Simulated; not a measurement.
# Geometry relaxation of Cu (charge +6) (part 1 of 2)

Cu (I4/mmm, 1 atom in the cell, total charge +6), computed with DFT, PBE, plane waves, PAW, no spin polarisation.

The structure derives from a Materials Project entry. Some settings of this run were made unusual or wrong on purpose. Figures and captions count atoms from 1; the log counts them from 0 in places.

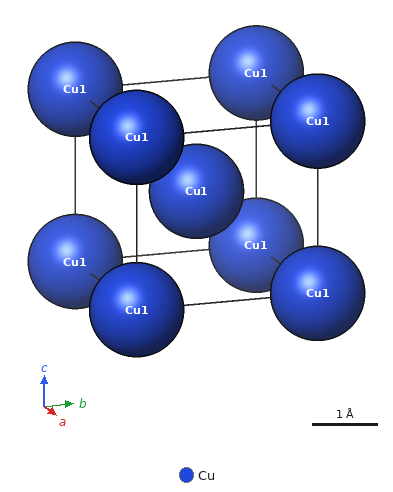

The structure as given in the input (spheres-only view of the cell 2 times as large as that of the calculation, set on its symmetry axes, seen slightly off an axis; atoms are numbered from 1 in the order of the input).

### Input file
```yaml
crystal:
  lattice:
    - [-1.4901404036, 1.4901404036, 1.3932165499]
    - [1.4901404036, -1.4901404036, 1.3932165499]
    - [1.4901404036, 1.4901404036, -1.3932165499]
  atoms:
    - { symbol: Cu, position: [0.0, 0.0, 0.0] }
basis:
  ecutwfc: 420
kpoints:
  mp_grid: { grid: [20, 20, 20] }
hamiltonian:
  xc: pbe
scf:
  occupations: { method: gaussian, width: 0.1 }
  max_iter: 50
output:
  forces: true
  eigenvalues: true
  stress: true
relax:
  adjacent_minimum: "off"
  f_tol: 0.01
  max_steps: 30
  cell: { stress_tol: 0.1, fix: [volume] }
total_charge: 6
```

Machine: 1 thread of AMD EPYC (Zen 5), 64 GiB of memory available, shared host.

Launch command:
```bash
dft run input.yaml --threads 1 --pin off --max-ram 2560MiB --backend cpu --events-out ev --progress --plain --runs-dir out
```

### Output
```
The last accepted step is kept in [file] (removed where the run ends without a failure and the disk answers)
Engine: dft, x86_64-unknown-linux-gnu
Pseudopotentials: kind: paw
Pseudopotential: Cu, paw, valence charge 19, recommended cutoff 420 eV (normal), Cu.paw
Functional definition: PBE
  parameter kappa = 0.804
  parameter beta = 0.06672455060314922
  exchange = pbe_x(kappa = kappa, mu = beta*pi^2/3)
  correlation = pbe_c(beta = beta)
Crystal: 1 atoms, lattice volume = 12.375 Å³
Basis set: ecut = 420 eV, 241 PW (Γ), exchange–correlation on 36×36×36 points (8 copies of the dense FFT grid, shifted against one another)
Bands: 11, of which v1, the nominal top of the filled ones, is band 7 counted from 1 (6 counted from 0)
Symmetry: 16 space group operations
Space group: I4/mmm (ITA 139), of the structure as read, at distance tolerance 2.3e-5 Å
k-points: 641 of 8000
Non-local potential: Cu, projectors of the file, l = 0: 3, l = 1: 2, l = 2: 3, l = 3: 1
PAW form: soft (Blöchl's): semilocal exchange-correlation on the pseudo side does not see the compensation charge
PAW one-centre angular grid: Cu, 590 points (default); XC on 64 Gauss nodes
Initial density: superposition of atomic densities (neutral atoms scaled as one to the charged cell's electrons: chi_scale 0, normalization atom), corrected by the library's trained network
Initial wavefunctions: pseudopotential atomic-orbital guess
Functional: x = pbe(κ = 0.804, μ = 0.2195149727645171), c = pbe(β = 0.06672455060314922)
SCF iter   1: F=—  HF=-6649.517892 eV  |F-HF|=—  |Δ(HF+E_count)|=         —  Δρ=9.45e-1  dr2=5.29e1  ethr=1.77e-3  ⟨swp⟩=5.7  Hψ=53960  notcnv=0
preconditioner: auto → none  [metal: Δε(μ)=0.000 eV  Ē_g=29.231 eV  σ=0.100 eV  W_gap=0.00  n_scr=0 (ndim 8)  ℏωp=23.6 eV  f_vac=0.000  D(μ)=50.90/eV (n_scr^D=1940)]
SCF iter   2: F=—  HF=-6644.392859 eV  |F-HF|=—  |Δ(HF+E_count)|=    5.13e0  Δρ=5.12e-1  dr2=1.33e1  ethr=1.77e-3  ⟨swp⟩=5.4  Hψ=26021  notcnv=0
SCF iter   3: F=—  HF=-6673.988073 eV  |F-HF|=—  |Δ(HF+E_count)|=    2.96e1  Δρ=5.00e-1  dr2=7.26e0  ethr=1.77e-3  ⟨swp⟩=5.3  Hψ=23086  notcnv=0
SCF iter   4: F=—  HF=-6667.109235 eV  |F-HF|=—  |Δ(HF+E_count)|=    6.88e0  Δρ=3.75e-1  dr2=3.99e0  ethr=1.77e-3  ⟨swp⟩=4.6  Hψ=22297  notcnv=0  defer=7
SCF iter   5: F=—  HF=-6670.284685 eV  |F-HF|=—  |Δ(HF+E_count)|=    3.18e0  Δρ=4.17e-1  dr2=4.96e0  ethr=1.77e-3  ⟨swp⟩=5.2  Hψ=17646  notcnv=0  defer=1
SCF iter   6: F=—  HF=-6665.667268 eV  |F-HF|=—  |Δ(HF+E_count)|=    4.62e0  Δρ=3.46e-1  dr2=3.41e0  ethr=1.77e-3  ⟨swp⟩=2.9  Hψ=14585  notcnv=0
SCF iter   7: F=—  HF=-6662.677443 eV  |F-HF|=—  |Δ(HF+E_count)|=    2.99e0  Δρ=2.56e-1  dr2=1.87e0  ethr=1.77e-3  ⟨swp⟩=4.1  Hψ=14616  notcnv=0  defer=4
SCF iter   8: F=—  HF=-6662.599071 eV  |F-HF|=—  |Δ(HF+E_count)|=   7.84e-2  Δρ=2.54e-1  dr2=1.84e0  ethr=1.77e-3  ⟨swp⟩=2.0  Hψ=9631  notcnv=0  defer=1
SCF iter   9: F=—  HF=-6663.031877 eV  |F-HF|=—  |Δ(HF+E_count)|=   4.33e-1  Δρ=2.78e-1  dr2=2.21e0  ethr=1.77e-3  ⟨swp⟩=2.2  Hψ=10346  notcnv=0  defer=1
SCF iter  10: F=—  HF=-6662.392738 eV  |F-HF|=—  |Δ(HF+E_count)|=   6.39e-1  Δρ=1.70e-1  dr2=8.27e-1  ethr=1.77e-3  ⟨swp⟩=2.3  Hψ=10368  notcnv=0  defer=2
SCF iter  11: F=—  HF=-6662.339045 eV  |F-HF|=—  |Δ(HF+E_count)|=   5.37e-2  Δρ=1.17e-1  dr2=3.86e-1  ethr=1.77e-3  ⟨swp⟩=1.0  Hψ=7541  notcnv=0
SCF iter  12: F=—  HF=-6662.319539 eV  |F-HF|=—  |Δ(HF+E_count)|=   1.95e-2  Δρ=8.50e-2  dr2=2.02e-1  ethr=1.77e-3  ⟨swp⟩=1.1  Hψ=7195  notcnv=0
SCF iter  13: F=—  HF=-6662.314519 eV  |F-HF|=—  |Δ(HF+E_count)|=   5.02e-3  Δρ=7.43e-2  dr2=1.53e-1  ethr=1.55e-3  ⟨swp⟩=1.1  Hψ=7187  notcnv=0
SCF iter  14: F=—  HF=-6662.303649 eV  |F-HF|=—  |Δ(HF+E_count)|=   1.09e-2  Δρ=4.09e-2  dr2=4.23e-2  ethr=1.18e-3  ⟨swp⟩=1.2  Hψ=7174  notcnv=0
SCF iter  15: F=—  HF=-6662.321861 eV  |F-HF|=—  |Δ(HF+E_count)|=   1.82e-2  Δρ=8.96e-2  dr2=2.24e-1  ethr=3.25e-4  ⟨swp⟩=1.1  Hψ=7495  notcnv=0  recentre
SCF iter  16: F=—  HF=-6662.331556 eV  |F-HF|=—  |Δ(HF+E_count)|=   9.70e-3  Δρ=1.06e-1  dr2=3.16e-1  ethr=3.25e-4  ⟨swp⟩=1.1  Hψ=7276  notcnv=0
SCF iter  17: F=—  HF=-6662.331156 eV  |F-HF|=—  |Δ(HF+E_count)|=   4.01e-4  Δρ=1.06e-1  dr2=3.13e-1  ethr=3.25e-4  ⟨swp⟩=1.1  Hψ=7111  notcnv=0
SCF iter  18: F=—  HF=-6662.302261 eV  |F-HF|=—  |Δ(HF+E_count)|=   2.89e-2  Δρ=3.46e-2  dr2=2.85e-2  ethr=3.25e-4  ⟨swp⟩=1.1  Hψ=7093  notcnv=0
SCF iter  19: F=—  HF=-6662.300045 eV  |F-HF|=—  |Δ(HF+E_count)|=   2.22e-3  Δρ=2.05e-2  dr2=6.67e-3  ethr=2.19e-4  ⟨swp⟩=1.1  Hψ=7349  notcnv=0
SCF iter  20: F=—  HF=-6662.300132 eV  |F-HF|=—  |Δ(HF+E_count)|=   8.71e-5  Δρ=2.11e-2  dr2=7.31e-3  ethr=5.13e-5  ⟨swp⟩=1.1  Hψ=7184  notcnv=0
SCF iter  21: F=—  HF=-6662.300528 eV  |F-HF|=—  |Δ(HF+E_count)|=   3.96e-4  Δρ=2.23e-2  dr2=8.66e-3  ethr=5.13e-5  ⟨swp⟩=1.1  Hψ=7102  notcnv=0
SCF iter  22: F=—  HF=-6662.300970 eV  |F-HF|=—  |Δ(HF+E_count)|=   4.42e-4  Δρ=2.45e-2  dr2=1.16e-2  ethr=5.13e-5  ⟨swp⟩=1.1  Hψ=7088  notcnv=0
SCF iter  23: F=—  HF=-6662.299668 eV  |F-HF|=—  |Δ(HF+E_count)|=   1.30e-3  Δρ=2.15e-2  dr2=7.65e-3  ethr=5.13e-5  ⟨swp⟩=1.2  Hψ=7202  notcnv=0
SCF iter  24: F=—  HF=-6662.299750 eV  |F-HF|=—  |Δ(HF+E_count)|=   8.18e-5  Δρ=2.62e-2  dr2=1.66e-2  ethr=5.13e-5  ⟨swp⟩=1.0  Hψ=7130  notcnv=0
SCF iter  25: F=—  HF=-6662.297220 eV  |F-HF|=—  |Δ(HF+E_count)|=   2.53e-3  Δρ=1.59e-2  dr2=6.91e-3  ethr=5.13e-5  ⟨swp⟩=1.1  Hψ=7238  notcnv=0
SCF iter  26: F=—  HF=-6662.296986 eV  |F-HF|=—  |Δ(HF+E_count)|=   2.35e-4  Δρ=1.40e-2  dr2=5.92e-3  ethr=5.13e-5  ⟨swp⟩=1.1  Hψ=7159  notcnv=0
SCF iter  27: F=—  HF=-6662.296809 eV  |F-HF|=—  |Δ(HF+E_count)|=   1.77e-4  Δρ=1.23e-2  dr2=4.48e-3  ethr=4.56e-5  ⟨swp⟩=1.2  Hψ=7180  notcnv=0
SCF iter  28: F=—  HF=-6662.296891 eV  |F-HF|=—  |Δ(HF+E_count)|=   8.17e-5  Δρ=3.60e-3  dr2=3.73e-4  ethr=3.45e-5  ⟨swp⟩=1.1  Hψ=7156  notcnv=0
SCF iter  29: F=—  HF=-6662.296899 eV  |F-HF|=—  |Δ(HF+E_count)|=   8.28e-6  Δρ=1.00e-3  dr2=2.67e-5  ethr=2.87e-6  ⟨swp⟩=2.0  Hψ=9383  notcnv=0
SCF iter  30: F=—  HF=-6662.296898 eV  |F-HF|=—  |Δ(HF+E_count)|=   6.70e-7  Δρ=6.66e-4  dr2=1.26e-5  ethr=2.05e-7  ⟨swp⟩=1.1  Hψ=7127  notcnv=0
SCF iter  31: F=—  HF=-6662.296897 eV  |F-HF|=—  |Δ(HF+E_count)|=   1.03e-6  Δρ=2.00e-4  dr2=1.14e-6  ethr=9.73e-8  ⟨swp⟩=1.1  Hψ=7113  notcnv=0
SCF iter  32: F=—  HF=-6662.296897 eV  |F-HF|=—  |Δ(HF+E_count)|=   7.57e-8  Δρ=7.53e-5  dr2=1.61e-7  ethr=8.74e-9  ⟨swp⟩=1.1  Hψ=7100  notcnv=0
SCF iter  33: F=-6662.296897 eV  HF=-6662.296897 eV  |F-HF|=1.15e-8  |Δ(HF+E_count)|=   1.34e-8  Δρ=1.08e-5  dr2=3.35e-9  ethr=7.69e-10  ⟨swp⟩=4.8  Hψ=35219  notcnv=0
SCF 1 converged in 33 iterations: F = -6662.296897 eV  dr2 = 3.35e-9
  greatest PAW one-centre occupation: 1.010 electrons in one spin orbital (limit 2), on the Cu atom at site 0 (counted from 0), in its partial waves of l = 1
relax step   1: F+E_penalty+E_count = -6662.29689728 eV  Δ(F+E_penalty+E_count) = +0.000e0 eV  max|allowed force component| = 0.000e0 eV/Å  Δτ_max = 0.0000 Å  P = -213.428 GPa  Ω = 12.375 Å³  fix = [volume]  reactions: volume -213.428 GPa  (33 SCF iters, dr2 threshold 1.00e-7 eV, accepted)
Basis set: ecut = 420 eV, 225 PW (Γ), exchange–correlation on 36×36×36 points (8 copies of the dense FFT grid, shifted against one another)
Initial density: handed on by an earlier stage of this run
Initial wavefunctions: those handed on with the density
SCF iter   1: F=—  HF=-6662.533358 eV  |F-HF|=—  |Δ(HF+E_count)|=         —  Δρ=2.66e-1  dr2=1.93e0  ethr=3.10e-3  ⟨swp⟩=5.9  Hψ=44536  notcnv=0
preconditioner: auto → LDOS  [metal: Δε(μ)=0.000 eV  Ē_g=16.218 eV  σ=0.100 eV  W_gap=0.00  n_scr=0 (ndim 8)  ℏωp=23.6 eV  f_vac=0.694  D(μ)=19.34/eV (n_scr^D=958)  β→1.0]
SCF iter   2: F=—  HF=-6676.346934 eV  |F-HF|=—  |Δ(HF+E_count)|=    1.38e1  Δρ=4.95e-1  dr2=6.93e0  ethr=3.10e-3  ⟨swp⟩=3.1  Hψ=20581  notcnv=0  recentre
SCF iter   3: F=—  HF=-6665.329458 eV  |F-HF|=—  |Δ(HF+E_count)|=    1.10e1  Δρ=3.27e-1  dr2=3.06e0  ethr=3.10e-3  ⟨swp⟩=3.7  Hψ=18896  notcnv=0
SCF iter   4: F=—  HF=-6662.559537 eV  |F-HF|=—  |Δ(HF+E_count)|=    2.77e0  Δρ=2.29e-1  dr2=1.52e0  ethr=3.10e-3  ⟨swp⟩=2.0  Hψ=11203  notcnv=0
SCF iter   5: F=—  HF=-6664.570682 eV  |F-HF|=—  |Δ(HF+E_count)|=    2.01e0  Δρ=3.33e-1  dr2=3.11e0  ethr=3.10e-3  ⟨swp⟩=2.0  Hψ=11098  notcnv=0
SCF iter   6: F=—  HF=-6663.268751 eV  |F-HF|=—  |Δ(HF+E_count)|=    1.30e0  Δρ=2.96e-1  dr2=2.47e0  ethr=3.10e-3  ⟨swp⟩=2.0  Hψ=12043  notcnv=0
SCF iter   7: F=—  HF=-6663.120902 eV  |F-HF|=—  |Δ(HF+E_count)|=   1.48e-1  Δρ=2.82e-1  dr2=2.26e0  ethr=3.10e-3  ⟨swp⟩=2.1  Hψ=9358  notcnv=0
SCF iter   8: F=—  HF=-6662.652207 eV  |F-HF|=—  |Δ(HF+E_count)|=   4.69e-1  Δρ=2.57e-1  dr2=1.88e0  ethr=3.10e-3  ⟨swp⟩=2.0  Hψ=10160  notcnv=0
SCF iter   9: F=—  HF=-6662.354596 eV  |F-HF|=—  |Δ(HF+E_count)|=   2.98e-1  Δρ=1.04e-1  dr2=3.05e-1  ethr=3.10e-3  ⟨swp⟩=1.6  Hψ=9542  notcnv=0
SCF iter  10: F=—  HF=-6662.364621 eV  |F-HF|=—  |Δ(HF+E_count)|=   1.00e-2  Δρ=1.20e-1  dr2=4.04e-1  ethr=2.35e-3  ⟨swp⟩=1.0  Hψ=7171  notcnv=0
SCF iter  11: F=—  HF=-6662.326042 eV  |F-HF|=—  |Δ(HF+E_count)|=   3.86e-2  Δρ=3.20e-2  dr2=2.44e-2  ethr=2.35e-3  ⟨swp⟩=1.0  Hψ=7051  notcnv=0
SCF iter  12: F=—  HF=-6662.328744 eV  |F-HF|=—  |Δ(HF+E_count)|=   2.70e-3  Δρ=4.56e-2  dr2=5.53e-2  ethr=1.88e-4  ⟨swp⟩=1.0  Hψ=7330  notcnv=0
SCF iter  13: F=—  HF=-6662.325484 eV  |F-HF|=—  |Δ(HF+E_count)|=   3.26e-3  Δρ=3.17e-2  dr2=2.54e-2  ethr=1.88e-4  ⟨swp⟩=1.0  Hψ=7067  notcnv=0
SCF iter  14: F=—  HF=-6662.324489 eV  |F-HF|=—  |Δ(HF+E_count)|=   9.96e-4  Δρ=2.58e-2  dr2=1.63e-2  ethr=1.88e-4  ⟨swp⟩=2.0  Hψ=8049  notcnv=0
SCF iter  15: F=—  HF=-6662.350281 eV  |F-HF|=—  |Δ(HF+E_count)|=   2.58e-2  Δρ=1.02e-1  dr2=2.94e-1  ethr=1.25e-4  ⟨swp⟩=2.0  Hψ=8079  notcnv=0  recentre
SCF iter  16: F=—  HF=-6662.330265 eV  |F-HF|=—  |Δ(HF+E_count)|=   2.00e-2  Δρ=5.48e-2  dr2=8.22e-2  ethr=1.25e-4  ⟨swp⟩=1.0  Hψ=7468  notcnv=0
SCF iter  17: F=—  HF=-6662.324220 eV  |F-HF|=—  |Δ(HF+E_count)|=   6.05e-3  Δρ=2.92e-2  dr2=2.16e-2  ethr=1.25e-4  ⟨swp⟩=1.0  Hψ=7435  notcnv=0
SCF iter  18: F=—  HF=-6662.322176 eV  |F-HF|=—  |Δ(HF+E_count)|=   2.04e-3  Δρ=1.83e-2  dr2=6.91e-3  ethr=1.25e-4  ⟨swp⟩=2.0  Hψ=8231  notcnv=0
SCF iter  19: F=—  HF=-6662.321008 eV  |F-HF|=—  |Δ(HF+E_count)|=   1.17e-3  Δρ=4.28e-3  dr2=3.06e-4  ethr=5.31e-5  ⟨swp⟩=1.0  Hψ=7088  notcnv=0
SCF iter  20: F=—  HF=-6662.321222 eV  |F-HF|=—  |Δ(HF+E_count)|=   2.15e-4  Δρ=1.07e-3  dr2=5.59e-5  ethr=2.36e-6  ⟨swp⟩=1.2  Hψ=7222  notcnv=0
SCF iter  21: F=—  HF=-6662.321368 eV  |F-HF|=—  |Δ(HF+E_count)|=   1.46e-4  Δρ=6.46e-4  dr2=1.43e-5  ethr=4.30e-7  ⟨swp⟩=1.4  Hψ=7354  notcnv=0
SCF iter  22: F=-6662.321384 eV  HF=-6662.321384 eV  |F-HF|=3.70e-8  |Δ(HF+E_count)|=   1.57e-5  Δρ=6.23e-6  dr2=1.46e-9  ethr=7.69e-10  ⟨swp⟩=5.8  Hψ=38891  notcnv=0
SCF 2 converged in 22 iterations: F = -6662.321384 eV  dr2 = 1.46e-9
[... from here on the iterations of each SCF are left out, up to the last one ...]
relax step   2: F+E_penalty+E_count = -6662.32138398 eV  Δ(F+E_penalty+E_count) = -2.449e-2 eV  max|allowed force component| = 0.000e0 eV/Å  Δτ_max = 0.0000 Å  P = -214.610 GPa  Ω = 12.375 Å³  energy of the carried Pulay correction = +2.455e-3 eV  fix = [volume]  reactions: volume -214.610 GPa  (22 SCF iters, dr2 threshold 1.00e-7 eV, accepted)
preconditioner: auto → LDOS  [metal: Δε(μ)=0.000 eV  Ē_g=15.667 eV  σ=0.100 eV  W_gap=0.00  n_scr=0 (ndim 8)  ℏωp=23.6 eV  f_vac=0.696  D(μ)=37.55/eV (n_scr^D=1940)  β→1.0]
the search or the solves at the SCF's close seem to have found levels that the self-consistency loop had missed (the run counts 1). By its estimate they hold under 1e-12 electrons; where the run keeps them, the occupations were computed again with them
SCF 3 converged in 13 iterations: F = -6662.326397 eV  dr2 = 2.44e-10
relax step   3: F+E_penalty+E_count = -6662.32639748 eV  Δ(F+E_penalty+E_count) = -5.013e-3 eV  max|allowed force component| = 0.000e0 eV/Å  Δτ_max = 0.0000 Å  P = -214.145 GPa  Ω = 12.375 Å³  energy of the carried Pulay correction = +1.785e-3 eV  fix = [volume]  reactions: volume -214.145 GPa  (13 SCF iters, dr2 threshold 1.00e-7 eV, accepted)
preconditioner: auto → LDOS  [metal: Δε(μ)=0.000 eV  Ē_g=15.382 eV  σ=0.100 eV  W_gap=0.00  n_scr=0 (ndim 8)  ℏωp=23.6 eV  f_vac=0.696  D(μ)=39.72/eV (n_scr^D=1940)  β→1.0]
SCF 4 converged in 9 iterations: F = -6662.326492 eV  dr2 = 7.62e-10
relax step   4: F+E_penalty+E_count = -6662.32649245 eV  Δ(F+E_penalty+E_count) = -9.498e-5 eV  max|allowed force component| = 0.000e0 eV/Å  Δτ_max = 0.0000 Å  P = -214.044 GPa  Ω = 12.375 Å³  energy of the carried Pulay correction = +1.615e-3 eV  fix = [volume]  reactions: volume -214.044 GPa  (9 SCF iters, dr2 threshold 1.00e-7 eV, accepted)
Initial wavefunctions: pseudopotential atomic-orbital guess (no wavefunctions were taken with the density)
preconditioner: auto → LDOS  [metal: Δε(μ)=0.000 eV  Ē_g=15.302 eV  σ=0.100 eV  W_gap=0.00  n_scr=0 (ndim 8)  ℏωp=23.6 eV  f_vac=0.693  D(μ)=39.99/eV (n_scr^D=1944)  β→1.0]
SCF 5 converged in 10 iterations: F = -6662.331099 eV  dr2 = 3.11e-13
```

Run time: the run behind this took 38 s of wall time on one thread of AMD EPYC 9R45 (Zen 5). The machine was shared with other jobs. The program was a development build.
